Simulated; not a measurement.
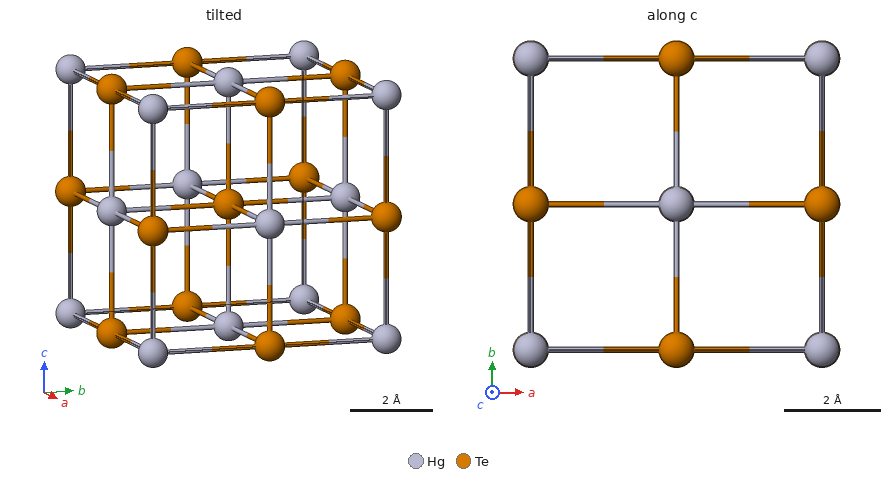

Shown here is a ball-and-stick view of the crystal, taken slightly off an axis and along the c axis. One conventional unit cell is framed, with atoms on its boundary repeated. Cell: a = 6.09 Å, b = 6.09 Å, c = 6.09 Å, α = 90.00°, β = 90.00°, γ = 90.00°.

Starting structure: a structure as deposited in the Crystallography Open Database. Earlier steps of the study may have refined or changed the cell and positions. An electronic-structure calculation with the program was run on it.

> What structure is drawn here?

The material is HgTe. Its lattice is face-centred cubic, its space group Fm-3m (No. 225). Its structure type: rock salt (NaCl type). Counting shared atoms by their share gives 4 Hg, 4 Te, or 8 atoms. Hg is linked to six Te in an octahedral arrangement at about 3.0 Å. Around each Te lie six Hg in an octahedral arrangement at about 3.0 Å. The bonds build a three-dimensional framework.

Results below were computed with DFT r2SCAN, scalar-relativistic, plane waves, PAW; the settings were plane-wave cutoff 500 eV, k-points about 0.15 Å⁻¹ apart, Gaussian smearing of 0.1 eV, no spin polarisation.

> Is the electronic structure metallic or gapped?

No gap: in this calculation bands cross the Fermi level.

> How charged are the atoms, by the Bader scheme?

Hg +0.17 e; Te -0.17 e.

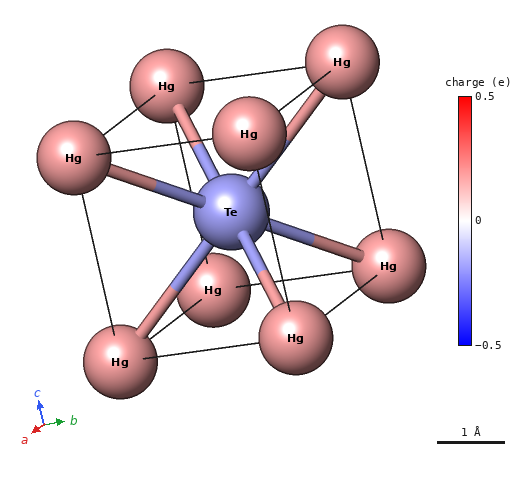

The atoms coloured by those charges. The run's cell of 2 atoms is drawn, so axes and origin can differ from the first picture.

> Does this geometry sit at a stationary point of the energy?

Yes. All forces vanish to within 0.01 eV/Å. The pressure is 0.0 GPa, close to zero.

Cost: the r2SCAN single point behind this (2 atoms in its input) needed 95 s on one thread of Intel Xeon at 2.5 GHz (Skylake/Cascade Lake), with a peak memory of 0.58 GiB. The command was `dft run input.yaml --threads 1 --pin off --max-ram 2560MiB --backend cpu --events-out ev --progress --plain --runs-dir out`. The host was shared, so the time is rough. The program was a development build.
